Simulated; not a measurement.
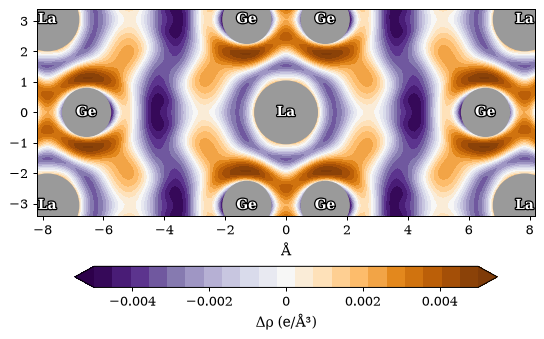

LaGe$_{2}$: difference of two self-consistent densities at the same geometry, ρ(r2SCAN) − ρ(PBE), on the (110) plane of the conventional cell. Grey discs cover the cores, where the PAW densities can't be compared. Cores are masked to 1.0 Å (La) and 0.8 Å (Ge).

Space group I4_1/amd. The cell comes from a database of computed structures, not from a measurement.

Both runs: unnamed code, scalar-relativistic, plane waves and PAW, same cutoff, k-points and PAW files (made with PBE).

> What differs between the two levels of theory?

Against PBE, and outside the masked cores, the largest gain, 0.009 e/Å³, lies 1.1 Å from a germanium nucleus, and the largest loss, 0.005 e/Å³, lies 1.7 Å from a lanthanum nucleus and 2.3 Å from a germanium one. Bader charges are La +1.37 and Ge −0.69 e with PBE and La +1.49 and Ge −0.74 e with r2SCAN. Among metals such charges hang on how the charge between the atoms is shared out. At this volume the pressure is 0 GPa with PBE and −1 GPa with r2SCAN.

Run times: of two timed runs behind this (inputs of 6 atoms), the shorter took 76 s of wall time and the longer 1.7 min, on 2 threads of Arm Neoverse N1. The hosts were shared, and the program was a development build.
